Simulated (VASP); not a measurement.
## Optical-spectrum calculation of TiRh (part 3 of 3)

TiRh (P4/mmm, 2 atoms in the cell); Kohn-Sham DFT of a periodic cell, AM05 with D4, VASP PAW PBE potentials, recommended, no spin polarisation (VASP 6.6.1); cutoff 300 eV, 9×9×8 k-mesh, Gaussian smearing of 0.05 eV. The structure derives from an entry of the Crystallography Open Database. The settings are looser than a standard set-up, so the numbers are not reference values.

Geometry of the input (Å; fractional positions):
```
2.9880  0.0000  0.0000
0.0000  2.9880  0.0000
0.0000  0.0000  3.3500
Rh 0.0000  0.0000  0.0000
Ti 0.5000  0.5000  0.5000
```

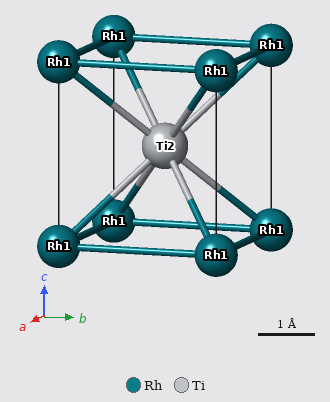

**Figure 1.** The structure as given in the input (ball-and-stick view of the cell of the calculation, seen slightly off an axis; atoms are numbered from 1 in the order of the input).

### Parts of OUTCAR, continued
```
  frequency dependent IMAGINARY DIELECTRIC FUNCTION (independent particle, no local field effects) current-current
     E(ev)      X         Y         Z        XY        YZ        ZX
  --------------------------------------------------------------------------------------------------------------
     0.00000   128.80221   128.80221   115.81626     0.00000     0.00000    -0.00000
     1.30761    25.85284    25.85284    17.91977     0.00000    -0.00000     0.00000
     2.61521    20.58858    20.58858    18.36417     0.00000    -0.00000     0.00000
     3.92282    19.29351    19.29351    25.52541     0.00000     0.00000     0.00000
     5.23043     8.98539     8.98539     6.88349     0.00000    -0.00000    -0.00000
     6.53804     3.73605     3.73605     3.94960     0.00000     0.00000     0.00000
     7.84564     1.55717     1.55717     1.37735     0.00000     0.00000     0.00000
     9.15325     1.92428     1.92428     1.69963     0.00000     0.00000    -0.00000
    10.46086     1.55165     1.55165     1.64197     0.00000     0.00000    -0.00000
    11.76846     1.82908     1.82908     1.42396     0.00000    -0.00000    -0.00000
    13.07607     1.41373     1.41373     2.07768     0.00000     0.00000     0.00000
    14.38368     1.62852     1.62852     1.34509     0.00000    -0.00000    -0.00000
    15.69129     1.76381     1.76381     2.16255     0.00000    -0.00000    -0.00000
    16.99889     1.48908     1.48908     1.94766     0.00000    -0.00000    -0.00000
    18.30650     1.86959     1.86959     1.26123     0.00000     0.00000     0.00000
    19.61411     1.37157     1.37157     1.06624     0.00000     0.00000     0.00000
    20.92171     0.91627     0.91627     1.07551     0.00000    -0.00000    -0.00000
    22.22932     0.71481     0.71481     0.79000     0.00000     0.00000    -0.00000
    23.53693     0.64134     0.64134     0.68594     0.00000    -0.00000     0.00000
    24.84454     0.49916     0.49916     0.48614     0.00000     0.00000    -0.00000
    26.15214     0.54352     0.54352     0.49664     0.00000     0.00000    -0.00000
    27.45975     0.44067     0.44067     0.43015     0.00000     0.00000     0.00000
    28.76736     0.50080     0.50080     0.49480     0.00000    -0.00000     0.00000
    30.07496     0.46885     0.46885     0.42548     0.00000    -0.00000    -0.00000
    31.38257     0.32754     0.32754     0.38275     0.00000    -0.00000    -0.00000
    32.69018     0.37026     0.37026     0.30753     0.00000     0.00000     0.00000
    33.99778     2.32950     2.32950     2.05826     0.00000    -0.00000    -0.00000
    35.30539     1.73015     1.73015     1.98075     0.00000    -0.00000     0.00000
    36.61300     0.65779     0.65779     0.74724     0.00000    -0.00000     0.00000
    37.92061     0.51136     0.51136     0.48417     0.00000     0.00000    -0.00000
    39.22821     0.37910     0.37910     0.36582     0.00000     0.00000    -0.00000
    40.53582     0.24370     0.24370     0.25672     0.00000     0.00000     0.00000
    41.84343     0.33815     0.33815     0.35247     0.00000     0.00000     0.00000
    43.15103     0.31483     0.31483     0.29280     0.00000     0.00000    -0.00000
    44.45864     0.22210     0.22210     0.18794     0.00000    -0.00000     0.00000
    45.76625     0.23626     0.23626     0.20339     0.00000     0.00000    -0.00000
    47.07386     0.89759     0.89759     0.68489     0.00000    -0.00000    -0.00000
    48.38146     0.45227     0.45227     0.37591     0.00000     0.00000     0.00000
    49.68907     0.20926     0.20926     0.20615     0.00000     0.00000     0.00000
    50.99668     0.14895     0.14895     0.13789     0.00000    -0.00000     0.00000
    52.30428     0.09522     0.09522     0.07778    -0.00000    -0.00000    -0.00000
    53.61189     0.04024     0.04024     0.05174    -0.00000    -0.00000     0.00000
    54.91950     0.09407     0.09407     0.13543    -0.00000    -0.00000     0.00000
    56.22711     0.12380     0.12380     0.13206    -0.00000     0.00000     0.00000
    57.53471     0.06054     0.06054     0.04429    -0.00000    -0.00000    -0.00000
    58.84232     0.05866     0.05866     0.04474    -0.00000    -0.00000    -0.00000
    60.14993     0.06582     0.06582     0.05483    -0.00000     0.00000     0.00000
    61.45753     0.04479     0.04479     0.06213    -0.00000     0.00000     0.00000
    62.76514     0.03610     0.03610     0.06906    -0.00000    -0.00000    -0.00000
    64.07275     0.03523     0.03523     0.03507    -0.00000     0.00000     0.00000
    65.38036     0.04417     0.04417     0.03989    -0.00000     0.00000    -0.00000
    66.68796     0.10684     0.10684     0.12558    -0.00000    -0.00000    -0.00000
    67.99557     0.08048     0.08048     0.06926    -0.00000     0.00000    -0.00000
    69.30318     0.02400     0.02400     0.02128    -0.00000    -0.00000    -0.00000
    70.61078     0.03049     0.03049     0.02427    -0.00000     0.00000     0.00000
    71.91839     0.02516     0.02516     0.02787    -0.00000    -0.00000    -0.00000
    73.22600     0.03022     0.03022     0.02914    -0.00000    -0.00000    -0.00000
    74.53361     0.02251     0.02251     0.01918    -0.00000     0.00000     0.00000
    75.84121     0.01800     0.01800     0.01885    -0.00000    -0.00000     0.00000
    77.14882     0.02040     0.02040     0.01893    -0.00000     0.00000     0.00000
    78.45643     0.01693     0.01693     0.01758    -0.00000    -0.00000    -0.00000
    79.76403     0.01847     0.01847     0.01798    -0.00000    -0.00000     0.00000
    81.07164     0.00975     0.00975     0.01068     0.00000     0.00000    -0.00000
    82.37925     0.00883     0.00883     0.00922     0.00000     0.00000    -0.00000
    83.68686     0.01192     0.01192     0.00993     0.00000     0.00000    -0.00000
    84.99446     0.00939     0.00939     0.01046    -0.00000     0.00000     0.00000
    86.30207     0.00911     0.00911     0.01318    -0.00000    -0.00000     0.00000
    87.60968     0.00577     0.00577     0.00461    -0.00000    -0.00000     0.00000
    88.91728     0.00635     0.00635     0.00467    -0.00000    -0.00000    -0.00000
    90.22489     0.00507     0.00507     0.00581    -0.00000    -0.00000     0.00000
    91.53250     0.00514     0.00514     0.00376    -0.00000     0.00000     0.00000
    92.84011     0.00439     0.00439     0.00378    -0.00000    -0.00000    -0.00000
    94.14771     0.00183     0.00183     0.00218     0.00000    -0.00000    -0.00000
    95.45532     0.00264     0.00264     0.00267    -0.00000     0.00000     0.00000
    96.76293     0.00388     0.00388     0.00261    -0.00000    -0.00000    -0.00000
    98.07053     0.00303     0.00303     0.00245    -0.00000     0.00000     0.00000
    99.37814     0.00252     0.00252     0.00365    -0.00000     0.00000     0.00000
   100.68575     0.00208     0.00208     0.00206    -0.00000    -0.00000     0.00000
   101.99335     0.00150     0.00150     0.00287    -0.00000     0.00000     0.00000
   103.30096     0.00133     0.00133     0.00235    -0.00000     0.00000     0.00000
   104.60857     0.00068     0.00068     0.00082     0.00000    -0.00000    -0.00000
   105.91618     0.00009     0.00009     0.00011     0.00000    -0.00000     0.00000
   107.22378     0.00013     0.00013     0.00012     0.00000    -0.00000    -0.00000
   108.53139     0.00004     0.00004     0.00004     0.00000    -0.00000     0.00000
   109.83900     0.00003     0.00003     0.00003    -0.00000    -0.00000     0.00000
   111.14660     0.00003     0.00003     0.00003    -0.00000    -0.00000     0.00000
   112.45421     0.00003     0.00003     0.00003    -0.00000    -0.00000     0.00000
   113.76182     0.00002     0.00002     0.00002    -0.00000    -0.00000     0.00000
   115.06943     0.00002     0.00002     0.00002    -0.00000    -0.00000     0.00000
   116.37703     0.00002     0.00002     0.00002    -0.00000    -0.00000     0.00000
   117.68464     0.00002     0.00002     0.00002    -0.00000    -0.00000     0.00000
   118.99225     0.00002     0.00002     0.00002    -0.00000    -0.00000     0.00000
   120.29985     0.00001     0.00001     0.00001    -0.00000    -0.00000     0.00000
   121.60746     0.00001     0.00001     0.00001    -0.00000    -0.00000     0.00000
   122.91507     0.00001     0.00001     0.00001    -0.00000    -0.00000     0.00000
   124.22268     0.00001     0.00001     0.00001    -0.00000    -0.00000     0.00000
   125.53028     0.00001     0.00001     0.00001    -0.00000    -0.00000     0.00000
   126.83789     0.00001     0.00001     0.00001    -0.00000    -0.00000     0.00000
   128.14550     0.00001     0.00001     0.00001    -0.00000    -0.00000     0.00000
   129.45310     0.00001     0.00001     0.00001    -0.00000    -0.00000     0.00000

  frequency dependent      REAL DIELECTRIC FUNCTION (independent particle, no local field effects) current-current
     E(ev)        X           Y           Z          XY          YZ          ZX
  --------------------------------------------------------------------------------------------------------------
     0.00000    39.71992    39.71992    27.07789     0.00000     0.00000    -0.00000
     1.30761    16.48621    16.48621    13.50736    -0.00000     0.00000     0.00000
     2.61521    10.44607    10.44607    22.82651    -0.00000    -0.00000    -0.00000
     3.92282    -7.00160    -7.00160    -5.46760    -0.00000     0.00000     0.00000
     5.23043    -6.24572    -6.24572    -6.15746    -0.00000    -0.00000    -0.00000
     6.53804    -4.31976    -4.31976    -3.57980    -0.00000     0.00000     0.00000
     7.84564    -1.31831    -1.31831    -1.61184    -0.00000     0.00000     0.00000
     9.15325    -0.13893    -0.13893    -1.36866    -0.00000     0.00000    -0.00000
    10.46086     0.31358     0.31358     0.54303    -0.00000    -0.00000     0.00000
    11.76846     0.91564     0.91564    -0.11823    -0.00000     0.00000     0.00000
    13.07607     0.39868     0.39868     0.33736    -0.00000    -0.00000    -0.00000
    14.38368     0.34430     0.34430     0.82390    -0.00000    -0.00000    -0.00000
    15.69129     0.30672     0.30672     0.20156    -0.00000     0.00000     0.00000
    16.99889     1.25467     1.25467     0.38297    -0.00000     0.00000     0.00000
    18.30650     0.23928     0.23928    -0.03357    -0.00000    -0.00000    -0.00000
    19.61411     0.04313     0.04313     0.08621    -0.00000    -0.00000     0.00000
    20.92171    -0.00273    -0.00273     0.45946    -0.00000     0.00000    -0.00000
    22.22932     0.32447     0.32447     0.04784    -0.00000     0.00000     0.00000
    23.53693     0.41531     0.41531     0.40714    -0.00000     0.00000    -0.00000
    24.84454     0.42258     0.42258     0.51598    -0.00000     0.00000     0.00000
    26.15214     0.57469     0.57469     0.56630    -0.00000    -0.00000    -0.00000
    27.45975     0.68403     0.68403     0.78096    -0.00000     0.00000     0.00000
    28.76736     0.76269     0.76269     0.73474    -0.00000     0.00000    -0.00000
    30.07496     1.00297     1.00297     0.89571    -0.00000    -0.00000     0.00000
    31.38257     1.13384     1.13384     0.98266    -0.00000    -0.00000     0.00000
    32.69018     1.58633     1.58633     1.53376    -0.00000    -0.00000    -0.00000
    33.99778     1.71753     1.71753     2.16123    -0.00000     0.00000     0.00000
    35.30539     0.52785     0.52785     0.38018    -0.00000     0.00000    -0.00000
    36.61300    -0.45804    -0.45804    -0.51181    -0.00000    -0.00000     0.00000
    37.92061    -0.05487    -0.05487    -0.00060    -0.00000    -0.00000     0.00000
    39.22821     0.24163     0.24163     0.26340    -0.00000    -0.00000     0.00000
    40.53582     0.36392     0.36392     0.34372    -0.00000    -0.00000     0.00000
    41.84343     0.55040     0.55040     0.57690    -0.00000     0.00000     0.00000
    43.15103     0.53025     0.53025     0.49813    -0.00000     0.00000     0.00000
    44.45864     0.58980     0.58980     0.58805    -0.00000    -0.00000    -0.00000
    45.76625     0.72684     0.72684     0.71309    -0.00000    -0.00000    -0.00000
    47.07386     0.84004     0.84004     0.72710     0.00000     0.00000     0.00000
    48.38146     0.25451     0.25451     0.36832     0.00000    -0.00000     0.00000
    49.68907     0.27778     0.27778     0.27798    -0.00000    -0.00000     0.00000
    50.99668     0.41894     0.41894     0.41987    -0.00000    -0.00000     0.00000
    52.30428     0.47406     0.47406     0.52680    -0.00000    -0.00000    -0.00000
    53.61189     0.57177     0.57177     0.59280    -0.00000    -0.00000     0.00000
    54.91950     0.70277     0.70277     0.73151    -0.00000    -0.00000     0.00000
    56.22711     0.64839     0.64839     0.64724    -0.00000    -0.00000    -0.00000
    57.53471     0.64184     0.64184     0.67771    -0.00000     0.00000    -0.00000
    58.84232     0.67721     0.67721     0.69007    -0.00000     0.00000     0.00000
    60.14993     0.70969     0.70969     0.72096    -0.00000    -0.00000    -0.00000
    61.45753     0.74388     0.74388     0.75097    -0.00000    -0.00000     0.00000
    62.76514     0.79074     0.79074     0.78942    -0.00000    -0.00000     0.00000
    64.07275     0.82119     0.82119     0.81650    -0.00000     0.00000     0.00000
    65.38036     0.89591     0.89591     0.90882    -0.00000    -0.00000     0.00000
    66.68796     1.24078     1.24078     1.28030    -0.00000     0.00000     0.00000
    67.99557     0.34958     0.34958     0.37840    -0.00000    -0.00000     0.00000
    69.30318     0.64211     0.64211     0.64394    -0.00000    -0.00000     0.00000
    70.61078     0.69921     0.69921     0.70475    -0.00000    -0.00000     0.00000
    71.91839     0.73466     0.73466     0.74139     0.00000    -0.00000     0.00000
    73.22600     0.75609     0.75609     0.75695     0.00000     0.00000     0.00000
    74.53361     0.76771     0.76771     0.77425     0.00000    -0.00000     0.00000
    75.84121     0.78542     0.78542     0.78800     0.00000    -0.00000     0.00000
    77.14882     0.79840     0.79840     0.80309     0.00000    -0.00000     0.00000
    78.45643     0.80400     0.80400     0.80863     0.00000     0.00000     0.00000
    79.76403     0.81081     0.81081     0.81505    -0.00000    -0.00000     0.00000
    81.07164     0.81669     0.81669     0.81931     0.00000    -0.00000     0.00000
    82.37925     0.83407     0.83407     0.83301     0.00000    -0.00000     0.00000
    83.68686     0.83647     0.83647     0.83604     0.00000    -0.00000     0.00000
    84.99446     0.84461     0.84461     0.84733     0.00000    -0.00000     0.00000
    86.30207     0.84868     0.84868     0.84796     0.00000    -0.00000     0.00000
    87.60968     0.85478     0.85478     0.85438     0.00000    -0.00000     0.00000
    88.91728     0.86200     0.86200     0.86244     0.00000    -0.00000     0.00000
    90.22489     0.86798     0.86798     0.86873     0.00000    -0.00000     0.00000
    91.53250     0.87074     0.87074     0.87138     0.00000    -0.00000     0.00000
    92.84011     0.87295     0.87295     0.87438     0.00000    -0.00000     0.00000
    94.14771     0.87894     0.87894     0.87807     0.00000    -0.00000     0.00000
    95.45532     0.88252     0.88252     0.88419     0.00000    -0.00000     0.00000
    96.76293     0.88616     0.88616     0.88713     0.00000    -0.00000     0.00000
    98.07053     0.89022     0.89022     0.89232     0.00000    -0.00000     0.00000
    99.37814     0.89312     0.89312     0.89458     0.00000    -0.00000     0.00000
   100.68575     0.89650     0.89650     0.89870     0.00000    -0.00000     0.00000
   101.99335     0.89874     0.89874     0.90215     0.00000    -0.00000     0.00000
   103.30096     0.90226     0.90226     0.90342     0.00000    -0.00000     0.00000
   104.60857     0.90521     0.90521     0.90545     0.00000    -0.00000     0.00000
   105.91618     0.90796     0.90796     0.90846     0.00000    -0.00000     0.00000
   107.22378     0.91086     0.91086     0.91150     0.00000    -0.00000     0.00000
   108.53139     0.91362     0.91362     0.91430     0.00000    -0.00000     0.00000
   109.83900     0.91614     0.91614     0.91682     0.00000    -0.00000     0.00000
   111.14660     0.91850     0.91850     0.91918     0.00000    -0.00000     0.00000
   112.45421     0.92073     0.92073     0.92141     0.00000    -0.00000     0.00000
   113.76182     0.92286     0.92286     0.92352     0.00000    -0.00000     0.00000
   115.06943     0.92488     0.92488     0.92553     0.00000    -0.00000     0.00000
   116.37703     0.92682     0.92682     0.92745     0.00000    -0.00000     0.00000
   117.68464     0.92867     0.92867     0.92929     0.00000    -0.00000     0.00000
   118.99225     0.93045     0.93045     0.93105     0.00000    -0.00000     0.00000
   120.29985     0.93215     0.93215     0.93274     0.00000    -0.00000     0.00000
   121.60746     0.93378     0.93378     0.93436     0.00000    -0.00000     0.00000
   122.91507     0.93536     0.93536     0.93592     0.00000    -0.00000     0.00000
   124.22268     0.93687     0.93687     0.93742     0.00000    -0.00000     0.00000
   125.53028     0.93832     0.93832     0.93886     0.00000    -0.00000     0.00000
   126.83789     0.93973     0.93973     0.94025     0.00000    -0.00000     0.00000
   128.14550     0.94108     0.94108     0.94159     0.00000    -0.00000     0.00000
   129.45310     0.94238     0.94238     0.94288     0.00000    -0.00000     0.00000
```

### CONTCAR
```
TiRh
   1.00000000000000
     2.9880000000000000    0.0000000000000000    0.0000000000000000
     0.0000000000000000    2.9880000000000000    0.0000000000000000
     0.0000000000000000    0.0000000000000000    3.3500000000000001
  Rh              Ti
     1     1
Direct
     0.0000000000000000    0.0000000000000000    0.0000000000000000
     0.5000000000000000    0.5000000000000000    0.5000000000000000

  0.00000000E+00  0.00000000E+00  0.00000000E+00
  0.00000000E+00  0.00000000E+00  0.00000000E+00
```

### Results in brief

```csv
quantity,value
outcome,converged
space group (tolerance 0.01 Å),P4/mmm (123)
electrons treated,27
free energy,−17.9452 eV
dispersion energy,−0.5570 eV
Fermi energy of the self-consistent step,10.580 eV
gap on the k-point mesh,none (metallic)
pressure,−10.31 GPa
largest force (length of the vector),under 0.001 eV/Å
hardware,"1 thread of Intel Xeon (Sapphire Rapids), 288 GiB of memory available, shared host"
wall time,44 s
peak memory,0.18 GiB
```

Settings noted for this run: ENCUT set to 300; LASPH set to false. The settings depart from the standard set-up of this series, which can bear on the numbers.
